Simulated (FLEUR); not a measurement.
# In: 7 runs along one coordinate

System: In (R-3m, 3 atoms in the cell).
Method: Kohn-Sham DFT of a periodic cell, PBEsol, all-electron, no spin polarisation (FLEUR MaX-R8.1 (later development tree)).

The 7 runs differ only in the geometry, by an even scaling of the cell at fixed fractional positions. The structure derives from a Materials Project entry.

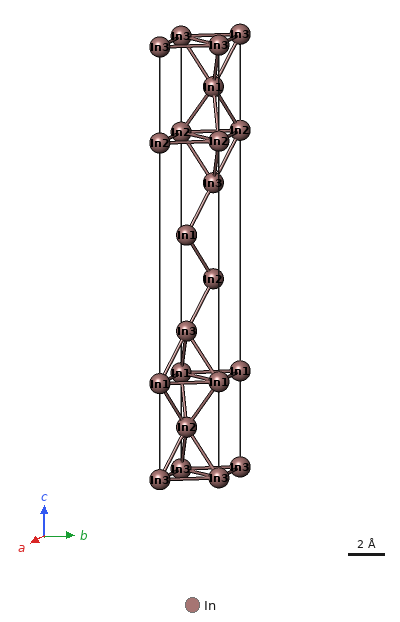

Figure 1. The structure of run 4 (ball-and-stick view of the cell 3 times as large as that of the calculation, set on its symmetry axes, seen slightly off an axis; atoms are numbered from 1 in the order of the input). An atom can appear more than once, as a periodic image.

**Input of run 4**
```
<?xml version="1.0" encoding="UTF-8" standalone="no"?>
<fleurInput fleurInputVersion="0.39">
   <comment>
      In                                                                                                  
   </comment>
   <calculationSetup>
      <cutoffs Kmax="4.1" Gmax="12.7" GmaxXC="12.7" numbands="0"/>
      <scfLoop itmax="60" minDistance="0.00001" maxIterBroyd="15" imix="Anderson" alpha="0.05" precondParam="0.0" spinf="2.0" sdNocoIR="T"/>
      <coreElectrons ctail="T" frcor="F" kcrel="0" coretail_lmax="0"/>
      <xcFunctional name="PBEs" relativisticCorrections="F"/>
      <magnetism jspins="1"/>
      <soc l_soc="F" theta="0.0" phi="0.0" spav="F"/>
      <expertModes spex="0" secvar="F"/>
      <geometryOptimization l_f="T" forcealpha="1.0" forcemix="BFGS" epsdisp="0.0005" epsforce="0.0002"/>
      <ldaU l_linMix="F" mixParam="0.05" spinf="1.0"/>
   </calculationSetup>
   <cell>
      <bzIntegration valenceElectrons="63.0" mode="hist" fermiSmearingEnergy="0.00183747">
         <kPointListSelection listName="default-1"/>
         <!-- k-points included here -->
         <xi:include xmlns:xi="http://www.w3.org/2001/XInclude" href="kpts.xml"> </xi:include>
      </bzIntegration>
      <!-- symmetry operations included here -->
      <xi:include xmlns:xi="http://www.w3.org/2001/XInclude" href="sym.xml"> </xi:include>
      <bulkLattice scale="1.0">
         <bravaisMatrix>
            <row-1>    3.1551563109229988     1.8216303454223248    15.5098577202194203</row-1>
            <row-2>   -3.1551563109229988     1.8216303454223248    15.5098577202194203</row-2>
            <row-3>    0.0000000000000000    -3.6432606908446497    15.5098577202194203</row-3>
         </bravaisMatrix>
      </bulkLattice>
   </cell>
   <atomSpecies>
      <species name="Indium (In)" element="In" atomicNumber="49">
         <mtSphere radius="2.66" gridPoints="879" logIncrement="0.015"/>
         <atomicCutoffs lmax="10" lnonsphr="10"/>
         <electronConfig flipSpins="F">
            <coreConfig>(1s1/2) (2s1/2) (2p1/2) (2p3/2) (3s1/2) (3p1/2) (3p3/2) (3d3/2) (3d5/2)</coreConfig>
            <valenceConfig>(4s1/2) (4p1/2) (4p3/2) (5s1/2) (4d3/2) (4d5/2) (5p1/2) (5p3/2)</valenceConfig>
            <stateOccupation state="(5p1/2)" spinUp="0.166667" spinDown="0.166667"/>
            <stateOccupation state="(5p3/2)" spinUp="0.333333" spinDown="0.333333"/>
         </electronConfig>
         <energyParameters s="5" p="5" d="4" f="4"/>
         <lo type="SCLO" l="0" n="4" eDeriv="0"/>
         <lo type="SCLO" l="1" n="4" eDeriv="0"/>
         <lo type="SCLO" l="1" n="4" eDeriv="1"/>
         <lo type="SCLO" l="2" n="4" eDeriv="2"/>
         <lo type="SCLO" l="3" n="4" eDeriv="2"/>
      </species>
   </atomSpecies>
   <atomGroups>
      <atomGroup species="Indium (In)">
         <relPos label="                   1">.2219877600 .2219877600 .2219877600</relPos>
         <relPos label="                   2">-.2219877600 -.2219877600 -.2219877600</relPos>
         <force calculate="T" relaxXYZ="TTT"/>
      </atomGroup>
      <atomGroup species="Indium (In)">
         <relPos label="                   3">.0000000000 .0000000000 .0000000000</relPos>
         <force calculate="T" relaxXYZ="TTT"/>
      </atomGroup>
   </atomGroups>
   <output dos="F" band="F" slice="F">
      <checks vchk="F" cdinf="F"/>
      <bandDOS minEnergy="-.5*Htr" maxEnergy="0.5*Htr" sigma="0.015" storeEVData="T"/>
      <vacuumDOS vacdos="F" integ="F" star="F" nstars="0" locx1="0.0" locy1="0.0" locx2="0.0" locy2="0.0" nstm="0" tworkf="0.0"/>
      <unfoldingBand unfoldBand="F" supercellX="1" supercellY="1" supercellZ="1"/>
      <plotting iplot="0" polar="F">
         <plot TwoD="T" vec1="  1.0  0.0  0.0" vec2="  0.0  1.0  0.0" vec3="  0.0  0.0  1.0" zero="  0.0  0.0  0.0" file="plot"/>
      </plotting>
      <chargeDensitySlicing numkpt="0" minEigenval="0.0" maxEigenval="0.0" nnne="0" pallst="F"/>
      <specialOutput eonly="F"/>
      <moessbauerParams electricFieldGradient="T" isomerShift="T" coreHyperfine="T" valenceHyperfine="T"/>
      <magneticCircularDichroism mcd="F" energyLo="-10.0" energyUp="0.0"/>
   </output>
  <!-- We include the file relax.xml here to enable relaxations (see documentation) -->
  <xi:include xmlns:xi="http://www.w3.org/2001/XInclude" href="relax.xml"> <xi:fallback/> </xi:include>
</fleurInput>
```

Command:
```bash
inpgen -f crystal.txt -profile fastHighL; fleur_MPI
```

Lattice vectors (Å) and fractional positions of run 4:
```
   1.669637    0.963965    8.207463
  -1.669637    0.963965    8.207463
   0.000000   -1.927931    8.207463
In  0.221988  0.221988  0.221988
In  0.778012  0.778012  0.778012
In  0.000000  0.000000  0.000000
```

Run 2 has the same physical settings and fractional positions; its lattice vectors (Å) are:
```
   1.647071    0.950937    8.096538
  -1.647071    0.950937    8.096538
   0.000000   -1.901874    8.096538
```

**Results, with one run withheld**

| run | volume per atom (Å³) | free energy per atom, from the lowest run given (meV) |
| --- | --- | --- |
| 1 | 24.834 | 4.13 |
| 2 | 25.363 | ? |
| 3 | 25.891 | 0.00 |
| 4 | 26.419 | 2.34 |
| 5 | 26.948 | 7.18 |
| 6 | 27.476 | 14.22 |
| 7 | 28.005 | 23.21 |

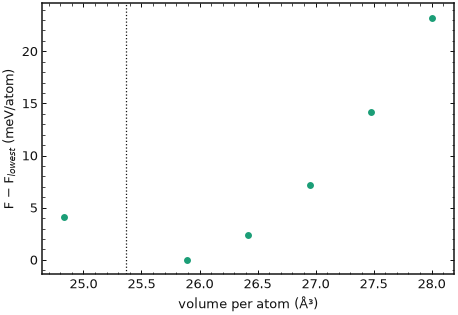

Figure 2. Free energy per atom of the runs given; the dotted line marks run 2.

What should run 2 give?

A cubic polynomial in V^(−2/3) (the Birch–Murnaghan form), fitted to the 6 runs given, misses them by under 0.01 meV per atom. With x = V^(−2/3) − 0.11233 Å⁻², it reads F = 3.4142 − 2887.3 x + 5.7437e+05 x² + 2.5446e+06 x³ (meV per atom). At run 2 it gives 0.47 meV per atom, and the run itself gives 0.47. The fit has its minimum at 25.708 Å³ per atom, where V d²F/dV² gives 43.3 GPa. Cell shape and fractional positions are held, so this is the stiffness under even scaling; the relaxed bulk modulus wasn't computed.

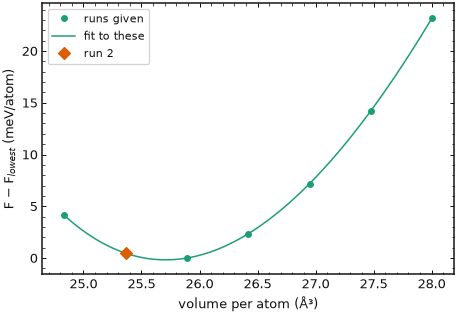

Figure 3. The fit and the withheld run.

**Output (run 2)**
```
Welcome to FLEUR        (www.flapw.de)
      MaX-Release 8.1          (www.max-centre.eu)

 ========== k-point set info ==========
 Selected k-point list: default-1
 k-point list type: mesh
 9 x 9 x 9
 Number of k points: 85

 ------------Calculation Setup---------------------------
 Number of MPI-tasks      :            1
 Number of PE/node        :            1
 Number of OMP-threads    :            1
 Most efficient MPI parallelization for:
           1           5          17          85
 Additional eigenvalue parallelization possible
 Number of basis functions:          712
 Approximate size of matrices (H+S) per k-point:         0.008 GB
 --------------------------------------------------------

 Iteration:     1   Distance:       4.36640681 me/bohr^3

 Iteration:     2   Distance:       4.03898039 me/bohr^3

 Iteration:     3   Distance:       1.87999981 me/bohr^3

 Iteration:     4   Distance:       0.51303126 me/bohr^3

 Iteration:     5   Distance:       0.22991156 me/bohr^3

 Iteration:     6   Distance:       0.15281140 me/bohr^3

 Iteration:     7   Distance:       0.03588625 me/bohr^3

 Iteration:     8   Distance:       0.02939645 me/bohr^3

 Iteration:     9   Distance:       0.00590091 me/bohr^3

 Iteration:    10   Distance:       0.00165027 me/bohr^3

 Iteration:    11   Distance:       0.00080745 me/bohr^3

 Iteration:    12   Distance:       0.00017005 me/bohr^3

 Iteration:    13   Distance:       0.00005867 me/bohr^3

 Iteration:    14   Distance:       0.00002780 me/bohr^3

 Iteration:    15   Distance:       0.00000412 me/bohr^3

 ********************************************************************
 Run finished successfully
 Stop message:
   all done
 ********************************************************************
```

Wall times with 3 atoms in the input: PBEsol equation of state (6 runs), 5.3 to 6.1 min each; PBEsol single point, 13 min. They ran on one thread of Arm Neoverse V2. The times give a sense of scale, and aren't a controlled comparison. The hosts were shared with other jobs, which can slow a run.
